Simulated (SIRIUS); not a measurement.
**Energy of MoTe2 along an even scaling of the cell**

System: MoTe2 (P6₃/mmc, 6 atoms in the cell).
Method: Kohn-Sham DFT of a periodic cell, PBEsol, dojo-sr-pbesol-0.4.1-standard, no spin polarisation (SIRIUS 7.12.0).

The 7 runs differ only in the geometry, by an even scaling of the cell at fixed fractional positions. The structure derives from an entry of the Crystallography Open Database.

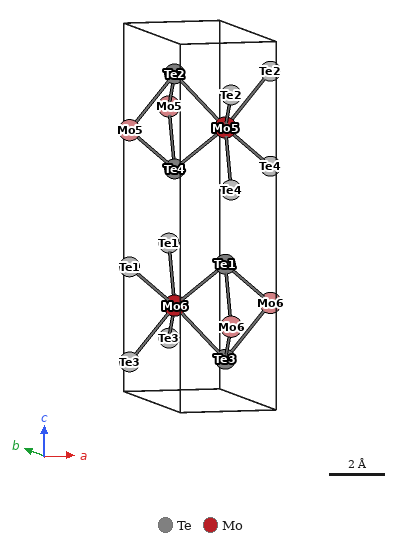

Figure 1. The structure of run 4 (ball-and-stick view of the cell of the calculation, seen at an oblique angle; neighbours outside the cell are drawn fainter; atoms are numbered from 1 in the order of the input). An atom can appear more than once, as a periodic image.

**Input of run 4**
```
{
  "control": {
    "processing_unit": "cpu",
    "verbosity": 2,
    "num_bands_to_print": 61,
    "print_forces": true,
    "print_stress": true
  },
  "parameters": {
    "electronic_structure_method": "pseudopotential",
    "xc_functionals": ["XC_GGA_X_PBE_SOL", "XC_GGA_C_PBE_SOL"],
    "gk_cutoff": 9.0,
    "pw_cutoff": 18.0,
    "ngridk": [9, 9, 2],
    "shiftk": [0, 0, 0],
    "smearing": "fermi_dirac",
    "smearing_width": 0.0018374661,
    "num_bands": 61,
    "num_mag_dims": 0,
    "num_dft_iter": 100,
    "energy_tol": 1e-08,
    "density_tol": 1e-06
  },
  "iterative_solver": {
    "type": "davidson",
    "min_tolerance": 1e-10
  },
  "mixer": {
    "type": "anderson",
    "beta": 0.7,
    "max_history": 8
  },
  "settings": {
    "tol_ne": 1e-10,
    "pseudo_grid_cutoff": 6.5
  },
  "unit_cell": {
    "lattice_vectors": [
      [1.0, 0.0, 0.0],
      [-0.5, 0.866025403786, 0.0],
      [0.0, 0.0, 3.971803763288]
    ],
    "lattice_vectors_scale": 6.6484344517,
    "atom_coordinate_units": "lattice",
    "atom_types": ["Te", "Mo"],
    "atom_files": {
      "Mo": "Mo.json",
      "Te": "Te.json"
    },
    "atoms": {
      "Te": [
        [0.6666666667, 0.3333333333, 0.379],
        [0.3333333333, 0.6666666667, 0.879],
        [0.6666666667, 0.3333333333, 0.121],
        [0.3333333333, 0.6666666667, 0.621]
      ],
      "Mo": [
        [0.6666666667, 0.3333333333, 0.75],
        [0.3333333333, 0.6666666667, 0.25]
      ]
    }
  }
}
```

Command:
```bash
upf_to_json Mo.upf
upf_to_json Te.upf
OMP_NUM_THREADS=4 sirius.scf --input=sirius.json --output=out.json --task=0
```

Lattice vectors (Å) and fractional positions of run 4:
```
   3.518200    0.000000    0.000000
  -1.759100    3.046851    0.000000
   0.000000    0.000000   13.973600
Te  0.666667  0.333333  0.379000
Te  0.333333  0.666667  0.879000
Te  0.666667  0.333333  0.121000
Te  0.333333  0.666667  0.621000
Mo  0.666667  0.333333  0.750000
Mo  0.333333  0.666667  0.250000
```

Run 2 has the same physical settings and fractional positions; its lattice vectors (Å) are:
```
   3.470651    0.000000    0.000000
  -1.735325    3.005672    0.000000
   0.000000    0.000000   13.784744
```

**Results, with one run withheld**

| run | volume per atom (Å³) | free energy per atom, from the lowest run given (meV) | pressure (GPa) | gap on the mesh (eV) |
| --- | --- | --- | --- | --- |
| 1 | 23.467 | 26.11 | 6.59 | 0.70 |
| 2 | 23.966 | ? | ? | ? |
| 3 | 24.466 | 1.34 | 1.50 | 0.73 |
| 4 | 24.965 | 0.00 | −0.65 | 0.74 |
| 5 | 25.464 | 4.99 | −2.57 | 0.76 |
| 6 | 25.963 | 15.65 | −4.29 | 0.76 |
| 7 | 26.463 | 31.36 | −5.82 | 0.77 |

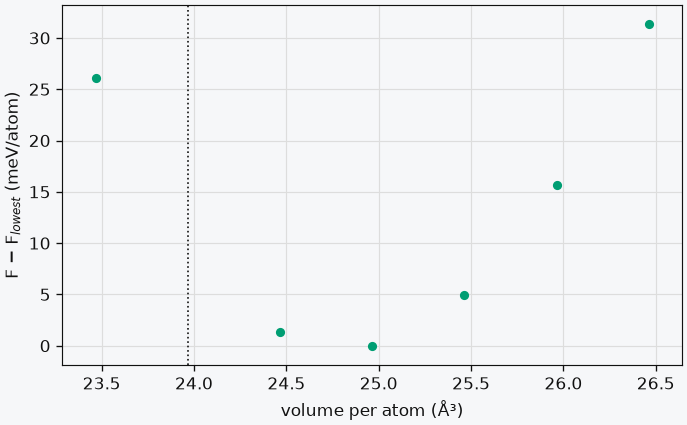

Figure 2. Free energy per atom of the runs given; the dotted line marks run 2.

Fit the runs given and predict run 2.

A cubic polynomial in V^(−2/3) (the Birch–Murnaghan form), fitted to the 6 runs given, misses them by at most 0.01 meV per atom. With x = V^(−2/3) − 0.11665 Å⁻², it reads F = 0.76099 − 2349.3 x + 1.3065e+06 x² + 3.3766e+06 x³ (meV per atom). At run 2 it gives 9.76 meV per atom, and the run itself gives 9.76. The slope of the fit gives a pressure −dF/dV of 3.93 GPa there, and the run prints 3.90 GPa. The fit has its minimum at 24.814 Å³ per atom, where V d²F/dV² gives 104 GPa. Cell shape and fractional positions are held, so this is the stiffness under even scaling; the relaxed bulk modulus wasn't computed and can be far lower in a crystal of layers, chains or molecules like this one. The gap on the mesh goes, without turning, from 0.70 eV in run 1 to 0.77 eV in run 7; run 2 has 0.72 eV. These are gaps of this functional on this mesh, which can miss the band edges; they aren't the measured gap.

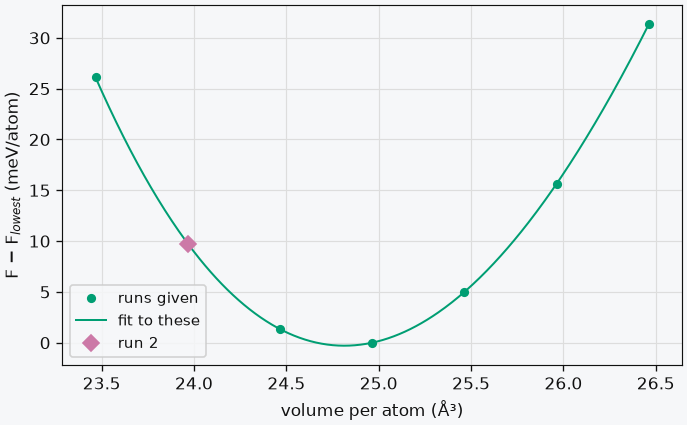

Figure 3. The fit and the withheld run.

**Some lines of the output (run 2)**
```
[...]
[find] Total energy                   :    -559.32677096 (Ha),   -1118.65354191 (Ry)
[find] Free energy (E-TS)             :    -559.32677259 (Ha),   -1118.65354518 (Ry)
[find] band gap (eV)                  :       0.71756535
[find] Efermi                         :       0.50552556
[find] Total energy                   :    -559.32677097 (Ha),   -1118.65354193 (Ry)
[find] Free energy (E-TS)             :    -559.32677260 (Ha),   -1118.65354520 (Ry)
[find] band gap (eV)                  :       0.71756831
[find] Efermi                         :       0.50552565
[find] Total energy                   :    -559.32677097 (Ha),   -1118.65354194 (Ry)
[find] Free energy (E-TS)             :    -559.32677261 (Ha),   -1118.65354521 (Ry)
[find] band gap (eV)                  :       0.71756792
[find] Efermi                         :       0.50552591
[find] band gap (eV)                  :       0.71756895
[find] Efermi                         :       0.50552618
```

Time and hardware: 7 timed runs behind this (PBEsol single point; inputs of 6 atoms) needed 90 s to 2 min of wall time each (median 1.8 min), on 4 threads of Intel Xeon 6975P-C (Granite Rapids). The hosts were shared with other jobs, which can slow a run.
